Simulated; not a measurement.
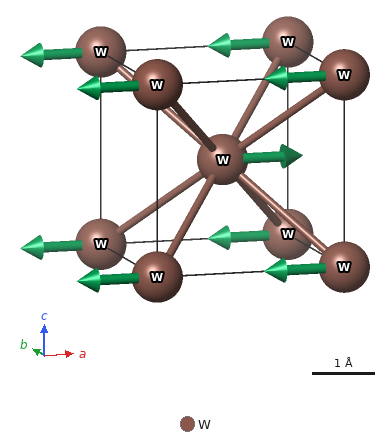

The lowest mode of solid W, space group Im-3m (No. 229), at the zone centre of a doubled cell. The green arrows are the displacements of the atoms (eigenvector over the root of the mass), of arbitrary overall length and sign. The picture is a ball-and-stick view of the conventional cell, seen slightly off an axis. Lengths and directions refer to the drawn axes.

Computed with an electronic-structure code, DFT PBEsol, scalar-relativistic, plane waves, PAW. Settings: plane-wave cutoff 420 eV; k-point mesh 16 × 16 × 16; occupations gaussian; smearing width 0.15 eV; no spin polarisation.

Q: Is the structure stable against all modes at this point?

A: Yes: this softest mode has a real frequency, and so have all others here. That speaks for this wave vector alone: the rest of the zone isn't judged here. This is a triply degenerate mode (one member of the set is drawn) at 160 cm⁻¹, the only level (the three translations aside). All motion is along a; atoms of one kind move against one another, with no net shift of their sublattice. It changes sign from one half of the doubled cell to the other: it belongs to the zone boundary, q = (1/2, 1/2, 1/2) in the reciprocal vectors of the undoubled cell.

Timing: the PBEsol phonon run behind this took 6.5 s on 2 threads of Intel Xeon 6975P-C (Granite Rapids), with a peak memory of 0.6 GiB. Launch command: `dft run input.yaml --threads 2 --pin off --max-ram 5120MiB --backend cpu --events-out ev --progress --plain --runs-dir out`. The host was shared with other jobs. The program was a development build.
